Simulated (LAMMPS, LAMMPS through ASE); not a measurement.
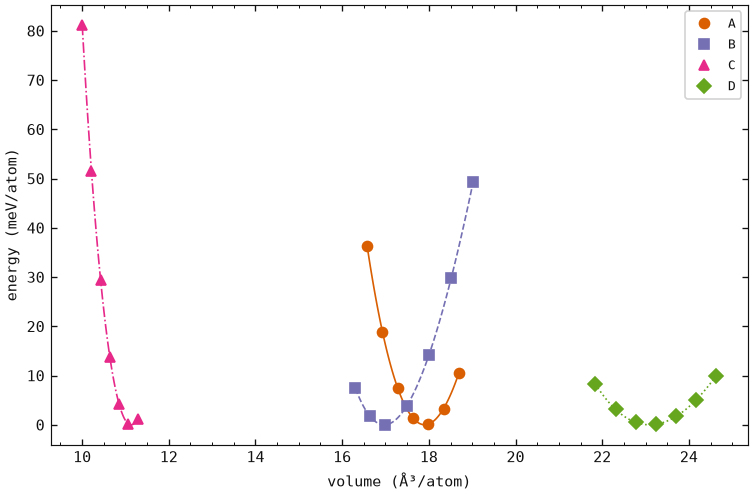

The picture above shows the energy against volume, with one curve for each element, for Al, Co, Mg and Ti (all in space group P6_3/mmc (No. 194)). The labels are replaced by letters.

Method: interatomic potential or force field; energies at scaled volumes of the given cell, shape and fractions fixed unless a setting frees them, counted from the fit's minimum, third-order Birch-Murnaghan fit (LAMMPS 22 Jul 2025 update 4).

method EAM; potentials Zhou04_create_eam.

Which letter stands for which compound?

A: Ti; B: Al; C: Co; D: Mg.

Limits of the calculation: the atomic fractions, and in a volume scan the shape, are frozen while scaling, which makes layered, chain and framework solids too stiff.

Run times: 4 timed runs behind this took 0.09 to 0.63 s of wall time each, on one thread of various AMD EPYC, Arm Neoverse and Intel Xeon processors. The hosts were shared with other jobs, which can slow a run.
